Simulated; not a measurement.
## Mending a single-point calculation on BN

System: BN (P-3m1, 4 atoms in the cell).
Method of the first run: DFT, PBE, plane waves, PAW, no spin polarisation.

The structure derives from an entry of the Crystallography Open Database. Some settings of this run were made unusual or wrong on purpose. Text and figures count atoms from 1; the logs count them from 0 in places.

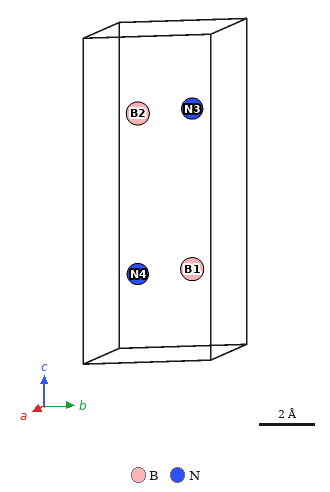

The structure as given in the input (ball-and-stick view of the cell of the calculation, seen slightly off an axis; atoms are numbered from 1 in the order of the input).

### Input, the first run
```yaml
crystal:
  lattice:
    - [4.77752091, 0.0, 0.0]
    - [-2.38876046, 4.13745448, 0.0]
    - [0.0, 0.0, 11.95404558]
  atoms:
    - { symbol: B, position: [0.3333333333, 0.6666666667, 0.2510323212] }
    - { symbol: B, position: [0.6666666667, 0.3333333333, 0.7489676788] }
    - { symbol: "N", position: [0.3333333333, 0.6666666667, 0.7437150326] }
    - { symbol: "N", position: [0.6666666667, 0.3333333333, 0.2562849674] }
basis:
  ecutwfc: 420
kpoints:
  mp_grid: { grid: [12, 12, 4] }
hamiltonian:
  xc: pbe
scf:
  occupations: { method: gaussian, width: 0.02 }
  max_iter: 50
output:
  forces: true
  eigenvalues: true
  stress: true
```

Command:
```bash
dft run input.yaml --threads 1 --pin off --max-ram 1331MiB --backend cpu --events-out ev --progress --plain --runs-dir out
```

Hardware: 1 thread of an x86-64 CPU, shared host.

### Output, shortened to warnings, some set-up lines, iterations and results (the first run)
```
Basis set: ecut = 420 eV, 4545 PW (Γ), exchange–correlation on 64×64×160 points (8 copies of the dense FFT grid, shifted against one another)
Symmetry: 12 space group operations
k-points: 69 of 576
Initial density: superposition of atomic densities (neutral atoms: chi_scale 0, normalization atom), corrected by the library's trained network
[...]
SCF iter   1: F=—  HF=-1058.050452 eV  |F-HF|=—  |Δ(HF+E_count)|=         —  Δρ=1.58e-2  dr2=2.25e-1  ethr=1.77e-3  ⟨swp⟩=5.1  Hψ=3921  notcnv=0
SCF iter   2: F=—  HF=-1058.055555 eV  |F-HF|=—  |Δ(HF+E_count)|=   5.10e-3  Δρ=1.82e-2  dr2=3.41e-1  ethr=1.40e-3  ⟨swp⟩=3.0  Hψ=2188  notcnv=0
SCF iter   3: F=—  HF=-1058.011780 eV  |F-HF|=—  |Δ(HF+E_count)|=   4.38e-2  Δρ=3.36e-3  dr2=4.06e-2  ethr=1.40e-3  ⟨swp⟩=2.5  Hψ=1170  notcnv=0
SCF iter   4: F=—  HF=-1058.022655 eV  |F-HF|=—  |Δ(HF+E_count)|=   1.09e-2  Δρ=1.05e-2  dr2=9.12e-2  ethr=2.54e-4  ⟨swp⟩=2.0  Hψ=1038  notcnv=0  recentre
SCF iter   5: F=—  HF=-1058.013486 eV  |F-HF|=—  |Δ(HF+E_count)|=   9.17e-3  Δρ=1.64e-3  dr2=3.51e-3  ethr=2.54e-4  ⟨swp⟩=3.0  Hψ=1343  notcnv=0
SCF iter   6: F=—  HF=-1058.013255 eV  |F-HF|=—  |Δ(HF+E_count)|=   2.31e-4  Δρ=8.39e-4  dr2=7.25e-4  ethr=2.20e-5  ⟨swp⟩=2.0  Hψ=978  notcnv=0
SCF iter   7: F=—  HF=-1058.013218 eV  |F-HF|=—  |Δ(HF+E_count)|=   3.67e-5  Δρ=3.35e-4  dr2=1.16e-4  ethr=4.53e-6  ⟨swp⟩=1.0  Hψ=828  notcnv=0
SCF iter   8: F=—  HF=-1058.013212 eV  |F-HF|=—  |Δ(HF+E_count)|=   6.52e-6  Δρ=8.95e-5  dr2=7.78e-6  ethr=7.28e-7  ⟨swp⟩=1.0  Hψ=828  notcnv=0
SCF iter   9: F=—  HF=-1058.013298 eV  |F-HF|=—  |Δ(HF+E_count)|=   8.60e-5  Δρ=2.61e-5  dr2=6.35e-7  ethr=4.86e-8  ⟨swp⟩=1.8  Hψ=924  notcnv=0
SCF iter  10: F=-1058.013298 eV  HF=-1058.013298 eV  |F-HF|=3.94e-10  |Δ(HF+E_count)|=   3.80e-8  Δρ=1.42e-6  dr2=5.32e-9  ethr=6.25e-10  ⟨swp⟩=3.0  Hψ=2913  notcnv=0
SCF 1 converged in 10 iterations: F = -1058.013298 eV  dr2 = 5.32e-9
SCF converged after 10 iterations
Free energy (F): -1058.013298 eV
Harris-Foulkes:  -1058.013298 eV  (|F-HF|=3.94e-10)
Internal energy: -1058.005889 eV  (E = F + TS)
E sigma→0 (E₀):  -1058.009593 eV
Entropy (-TS):   -0.007409 eV (-1.852 meV/atom)
Fermi energy:    -4.074541 eV
--- Per-component energies (eV) ---
  E_band       = -132.260137
  E_kinetic    = 285.037898
  E_local      = -940.765700  (includes V_loc(G=0)·N_el)
  E_nonlocal   = 129.111546
  E_hartree    = 313.365647
  E_xc         = -158.903662
  E_vxc        = -194.437796  (∫ρ·V_xc dr)
  E_paw        = -406.662338  (= ΣΔE_a)
  E_vpaw       = -37.936783  (= ΣTr[D̂ρ^β])
  E_aug_tail   = 0.000152  (compensation charges beyond the density's cutoff)
  E_ewald      = -279.189432
  E_smearing   = -0.007409  (= −TS)
  E_closure    = -0.000000  (closes the sum)
  Σ components = -1058.013298   (vs F -1058.013298, Δ=0.00e0)
--- Forces (eV/Å), atoms counted from 1 ---
  atom   1  B      0.00000000     0.00000000    -0.01179430
  atom   2  B      0.00000000    -0.00000000     0.01179430
  atom   3  N      0.00000000     0.00000000    -0.01350423
  atom   4  N     -0.00000000    -0.00000000     0.01350423
  max |Σ_I F_I| component: 1.39e-17 eV/Å
--- Stress (GPa, compression-positive) ---
       -8.081969       0.000000       0.000000
        0.000000      -8.081969      -0.000000
       -0.000000      -0.000000      -0.046392
  P = ⅓ Tr σ = -5.4034 GPa (-54.034 kbar)
```

Q: Diagnose this run and give a change of the input that cures it.

A: This input holds a deliberate fault: a lattice typed in bohr (`crystal.lattice`). Numbers in bohr are read as ångström, so the cell is 1.89 times too large and the atoms hardly bond. The program still converged, but the numbers can't be taken as results for the intended system.

A run of the same system that converges differs from this input as follows (lines with − go, lines with + come):
```diff
-    - [4.77752091, 0.0, 0.0]
-    - [-2.38876046, 4.13745448, 0.0]
-    - [0.0, 0.0, 11.95404558]
+    - [2.5281552242, 0.0, 0.0]
+    - [-1.2640776122, 2.1894466489, 0.0]
+    - [0.0, 0.0, 6.32580858]
-  max_iter: 50
```

### Output, shortened to warnings, some set-up lines, iterations and results (the second run)
```
Basis set: ecut = 420 eV, 699 PW (Γ), exchange–correlation on 36×36×90 points (8 copies of the dense FFT grid, shifted against one another)
Symmetry: 12 space group operations
k-points: 69 of 576
Initial density: superposition of atomic densities (neutral atoms: chi_scale 0, normalization atom), corrected by the library's trained network
[...]
SCF iter   1: F=—  HF=-1084.740463 eV  |F-HF|=—  |Δ(HF+E_count)|=         —  Δρ=1.50e-3  dr2=1.93e-4  ethr=1.77e-3  ⟨swp⟩=6.3  Hψ=5124  notcnv=0
SCF iter   2: F=—  HF=-1084.741491 eV  |F-HF|=—  |Δ(HF+E_count)|=   1.03e-3  Δρ=7.74e-4  dr2=5.10e-5  ethr=1.20e-6  ⟨swp⟩=2.1  Hψ=2134  notcnv=0
SCF iter   3: F=—  HF=-1084.741836 eV  |F-HF|=—  |Δ(HF+E_count)|=   3.45e-4  Δρ=1.45e-4  dr2=2.78e-5  ethr=3.19e-7  ⟨swp⟩=2.0  Hψ=1573  notcnv=0
SCF iter   4: F=—  HF=-1084.741831 eV  |F-HF|=—  |Δ(HF+E_count)|=   5.08e-6  Δρ=3.42e-5  dr2=2.94e-7  ethr=1.74e-7  ⟨swp⟩=2.2  Hψ=1141  notcnv=0
SCF iter   5: F=-1084.741832 eV  HF=-1084.741831 eV  |F-HF|=7.69e-8  |Δ(HF+E_count)|=   4.21e-7  Δρ=1.12e-5  dr2=2.48e-8  ethr=1.84e-9  ⟨swp⟩=2.0  Hψ=1277  notcnv=0
SCF iter   6: F=-1084.741832 eV  HF=-1084.741832 eV  |F-HF|=3.87e-9  |Δ(HF+E_count)|=   8.74e-8  Δρ=1.99e-6  dr2=8.98e-10  ethr=1.55e-10  ⟨swp⟩=2.1  Hψ=2897  notcnv=0
SCF 1 converged in 6 iterations: F = -1084.741832 eV  dr2 = 8.98e-10
SCF converged after 6 iterations
Free energy (F): -1084.741832 eV
Harris-Foulkes:  -1084.741832 eV  (|F-HF|=3.87e-9)
Internal energy: -1084.741832 eV  (E = F + TS)
E sigma→0 (E₀):  -1084.741832 eV
Fermi energy:    7.207066 eV
--- Per-component energies (eV) ---
  E_band       = -31.124457
  E_kinetic    = 364.285548
  E_local      = -641.628172  (includes V_loc(G=0)·N_el)
  E_nonlocal   = 115.082967
  E_hartree    = 202.287767
  E_xc         = -183.864464
  E_vxc        = -228.109160  (∫ρ·V_xc dr)
  E_paw        = -413.314124  (= ΣΔE_a)
  E_vpaw       = -45.331470  (= ΣTr[D̂ρ^β])
  E_aug_tail   = 0.000202  (compensation charges beyond the density's cutoff)
  E_ewald      = -527.591556
  E_smearing   = -0.000000  (= −TS)
  E_closure    = -0.000000  (closes the sum)
  Σ components = -1084.741832   (vs F -1084.741832, Δ=0.00e0)
--- Forces (eV/Å), atoms counted from 1 ---
  atom   1  B     -0.00000000     0.00000000     0.45104123
  atom   2  B      0.00000000    -0.00000000    -0.45104123
  atom   3  N     -0.00000000     0.00000000     0.51653026
  atom   4  N      0.00000000    -0.00000000    -0.51653026
  max |Σ_I F_I| component: 2.22e-16 eV/Å
--- Stress (GPa, compression-positive) ---
       -6.742733       0.000000      -0.000000
        0.000000      -6.742733      -0.000000
       -0.000000      -0.000000       4.795175
  P = ⅓ Tr σ = -2.8968 GPa (-28.968 kbar)
```

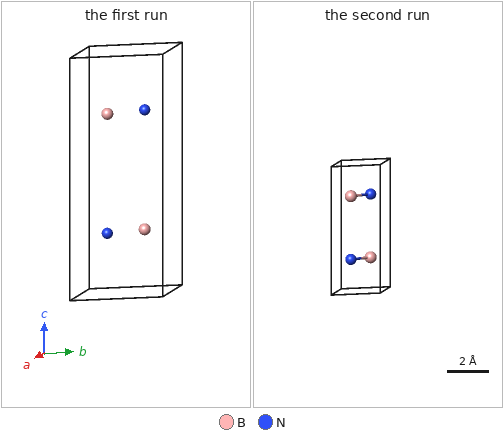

The two input geometries at one scale (ball-and-stick view of the cell of the calculation, seen slightly off an axis). No atom moves by more than 0.005 Å relative to the cell. The drawn cell changes as follows: a = b 4.778 → 2.528 Å (−47.1 %), c 11.954 → 6.326 Å (−47.1 %); the volume changes by −85.2 %. Among the contacts that change: B–N 2.759 → 1.460 Å.

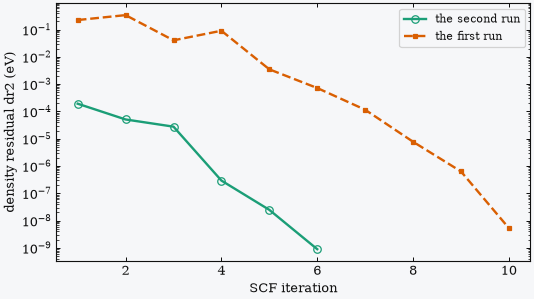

Convergence of the two runs: density residual dr2 against the SCF iteration. The second run takes 6 iterations in all, and the first run takes 10.

### The two runs side by side

| quantity | the first run | the second run |
| --- | --- | --- |
| outcome | converged | converged |
| free energy per atom (eV) | −264.5033 | −271.1855 |
| energy per atom, smearing taken to zero (eV) | −264.5024 | −271.1855 |
| gap on the mesh (eV) | 0.00 | 4.11 |
| pressure (GPa) | −5.40 | −2.90 |
| volume per atom (Å³) | 59.07 | 8.75 |
| largest force (eV/Å) | 0.014 | 0.517 |
| SCF iterations | 10 | 6 |
| irreducible k-points | 69 | 69 |
| plane waves at Γ | 4545 | 699 |
| wall time (shared host) | 8.1 s | 1.4 s |

With the same functional and potentials, the second run lies 6682.1 meV per atom lower. A gap of 4.11 eV opens on the mesh, where the first run has none. The pressure goes from −5.40 to −2.90 GPa. The largest force goes from 0.014 to 0.517 eV/Å. The volume per atom goes from 59.07 to 8.75 Å³. The SCF takes 6 iterations against 10. The plane waves at Γ go from 4545 to 699.
